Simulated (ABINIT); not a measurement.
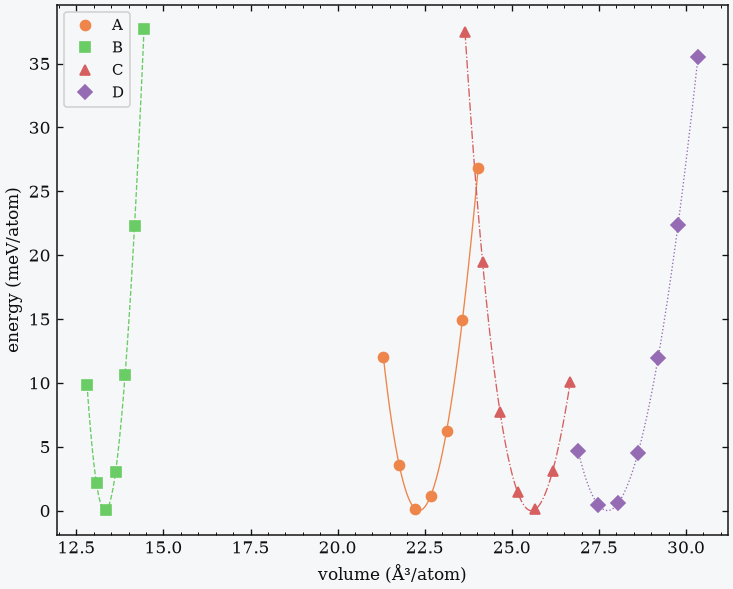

The figure shows the energy against volume, with one curve for each compound, for AlAs, BAs, GaSb and InP (all in space group F-43m (No. 216)). The labels are replaced by letters.

Method: plane-wave DFT, no spin polarisation; energies at scaled volumes of the given cell, shape and fractions fixed, counted from the fit's minimum, third-order Birch-Murnaghan fit (ABINIT 10.8.3). Level: LDA.

occupations Fermi–Dirac; smearing width 0.05 eV; potentials JTH PAW LDA v2.0 sp.

Which letter stands for which compound?

A: AlAs; B: BAs; C: InP; D: GaSb.

Keep in mind: pressures at fixed basis lie under the slope of the energies.

Cost: 4 timed runs behind this (LDA equation of state; inputs of 2 atoms) needed 27 s to 2 min of wall time each, on one thread of various Arm Neoverse and Intel Xeon processors. The hosts were shared, so the times are rough.
